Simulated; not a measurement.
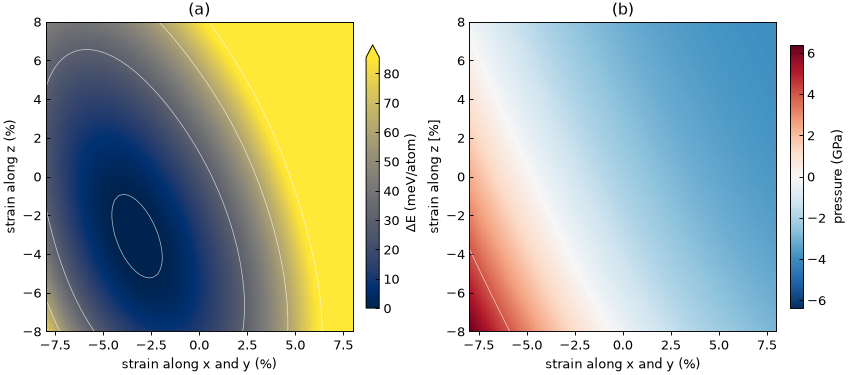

TlI (Pm-3m, No. 221; 2 atoms in the cell). 
- The cell is strained homogeneously, by one strain along x and y and another along z, with fractional coordinates fixed (x, y and z along the cube axes).
- Coordinates scanned: (1) strain along x and y; (2) strain along z.
- The scan uses a 5 × 5 grid.
- Points are written as (first, second).
- Energies: meV/atom, counted from the lowest grid point.
- The reference cell is the one listed in the database, not relaxed at this level.
- Level of theory: DFT LDA, scalar-relativistic, plane waves, PAW. Settings: cutoff 420 eV, k-mesh 6×6×6, gaussian smearing 0.05 eV, no spin polarisation.

Panel (a) is the energy and panel (b) the computed pressure on the same grid.

Drawn: a smooth colour map with a few white contour lines, one colour for all values above the top of the scale. Between grid points the surface is interpolated.

Question: How does the pressure vary over the map, and what is it at the lowest grid point?

Answer: It runs from −4.0 GPa at (8 %, 8 %) to 6.4 GPa at (−8 %, −8 %). At the lowest grid point, (−4 %, −4 %), it is 0.8 GPa.
